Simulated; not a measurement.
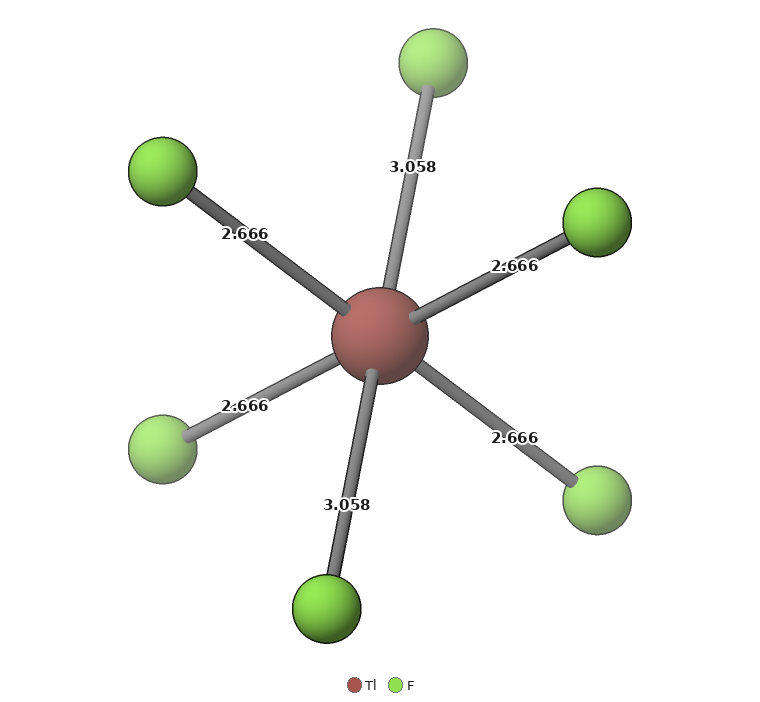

The surroundings of site Tl1 (at 0.000, 0.000, 0.000) in TlF (I4/mmm), with bond lengths in Å.

The cell is taken from a calculation's input that goes back to an entry of the Crystallography Open Database (an earlier step may have relaxed or displaced it).

```
Tl F
1.0
     3.77100    0.00000    0.00000
     0.00000    3.77100    0.00000
     0.00000    0.00000    6.11500
Tl F
2 2
Direct
  0.00000 0.00000 0.00000
  0.50000 0.50000 0.50000
  0.50000 0.50000 0.00000
  0.00000 0.00000 0.50000
```

Bond valence s = exp((R0 − d)/b), R0 fitted to published crystal structures with b = 0.37 Å; R0 in Å: Tl+–F 2.139; Tl3+–F 1.867.

### Which oxidation state of Tl do these bonds support?

With the Tl+ parameters the computed sum is 4 × 0.241 + 2 × 0.083 = 1.13. With the Tl3+ parameters the computed sum is 4 × 0.115 + 2 × 0.040 = 0.54. The sum matches its own assumption best for Tl+, which also balances the formula's charge.

### And over the whole structure?

| site | x, y, z | formal valence | bond-valence sum | difference |
| --- | --- | --- | --- | --- |
| Tl1 | 0.000, 0.000, 0.000 | +1 | 1.13 | 0.13 |
| F1 | 0.500, 0.500, 0.000 | −1 | 1.13 | 0.13 |

These sums include all anions within 5 Å. The global instability index (root mean square of the differences over all atoms) is 0.13 v.u.: moderate strain, common in real structures. The cell was not relaxed for this table, and a volume that is off by a few per cent shifts all sums together.

Time and hardware: a run of the LDA single point behind this (2 atoms in its input) took 3.7 s on one thread of Arm Neoverse V2, with a peak memory of 0.32 GiB. The command was `dft run input.yaml --threads 1 --pin off --max-ram 2560MiB --backend cpu --events-out ev --progress --plain --runs-dir out`. The host was shared, and the program was a development build.
